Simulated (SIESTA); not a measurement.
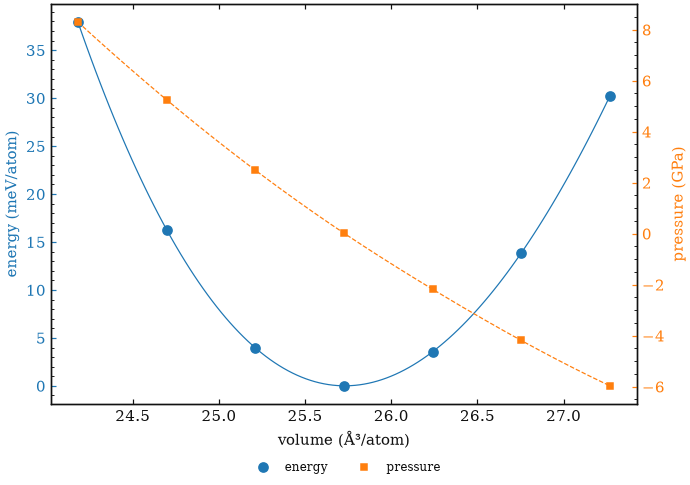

The figure shows the energy and pressure against volume for WS₂, space group P-3m1 (No. 164).

The given structure:
```cif
data_structure
_symmetry_space_group_name_H-M 'P 1'
_symmetry_Int_Tables_number 1
_cell_length_a 3.1831
_cell_length_b 3.1831
_cell_length_c 35.1806
_cell_angle_alpha 90.000
_cell_angle_beta 90.000
_cell_angle_gamma 120.000
_cell_volume 308.70
loop_
_atom_site_label
_atom_site_type_symbol
_atom_site_fract_x
_atom_site_fract_y
_atom_site_fract_z
_atom_site_occupancy
W1 W 0.33333 0.66667 0.59232 1
W2 W 0.33333 0.66667 0.22340 1
W3 W 0.66667 0.33333 0.77660 1
W4 W 0.66667 0.33333 0.40768 1
S1 S 0.33333 0.66667 0.82115 1
S2 S 0.33333 0.66667 0.45202 1
S3 S 0.66667 0.33333 0.63662 1
S4 S 0.66667 0.33333 0.26774 1
S5 S 0.33333 0.66667 0.73226 1
S6 S 0.33333 0.66667 0.36338 1
S7 S 0.66667 0.33333 0.54798 1
S8 S 0.66667 0.33333 0.17885 1
```

Calculation (SIESTA 5.4.2): DFT in numerical atomic orbitals with pseudopotentials, no spin polarisation; energies at scaled volumes of the given cell, shape and fractions fixed, counted from the fit's minimum, third-order Birch-Murnaghan fit. Level: PBEsol.

k mesh 8×8×1; occupations Fermi–Dirac; smearing width 0.05 eV; potentials PseudoDojo 0.4 standard, converted to PSML, two zetas on semicore shells; program settings basis DZP, mesh cutoff 800 Ry.

### Give the fitted equation-of-state parameters.

A third-order Birch–Murnaghan fit gives V0 = 25.73 Å³/atom, B0 = 117 GPa and B′ = 4.3.

### Read off the course of the pressure.

It falls from 8.30 GPa at volume 24.18 Å³/atom to −5.97 GPa at 27.27 Å³/atom, and changes sign near 25.73 Å³/atom.

Limits of the calculation: mulliken charges mean little with such far-reaching orbitals; short basis over semicore shells; the atomic fractions, and in a volume scan the shape, are frozen while scaling, which makes layered, chain and framework solids too stiff.

Time and hardware: the PBEsol equation of state behind this (12 atoms in its input) took 31 min of wall time on one thread of Intel Xeon Platinum 8259CL (Skylake/Cascade Lake). The host was shared, so the time is rough.
